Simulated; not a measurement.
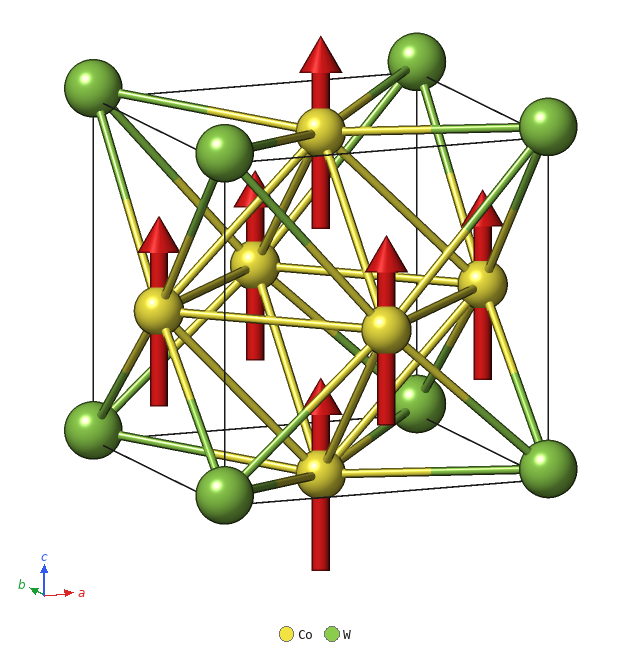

The image is a ball-and-stick drawing of a crystal, viewed slightly off an axis. Thin lines show the simulation cell, with boundary atoms drawn in all their periodic places. Arrows are the site magnetic moments above 0.25 μB; longer means larger, and red and blue are up and down (without spin-orbit coupling the axis itself is arbitrary).

This is the state reached for Co₃W. Results below were computed with DFT PBE, scalar-relativistic, plane waves, PAW; the settings were E_cut = 420 eV, a 14×14×14 sampling of the Brillouin zone, Gaussian smearing of 0.15 eV, collinear spins.

Characterise the magnetic order.

Answer. Ferromagnetic (within this cell). Site moments: 3 Co +0.3 μB. The net spin moment of the whole cell is 0.7 μB.

Starting structure: a structure listed in the Materials Project. The cell was then strained or its atoms displaced on purpose. It went into a calculation with the program.

At this level of theory the cell isn't at rest (force components up to 1.9 eV/Å), so its distances can differ from those at equilibrium, the more so the softer the solid, and its magnetic state may change on relaxation.

Run time: the PBE single point behind this (4 atoms in its input) took 3 min (wall time) on 2 threads of Intel Xeon at 2.7 GHz, with a peak memory of 1 GiB. Command: `dft run input.yaml --threads 2 --pin off --max-ram 5120MiB --backend cpu --events-out ev --progress --plain --runs-dir out`. The host was shared, so the time is rough. The program was a development build.
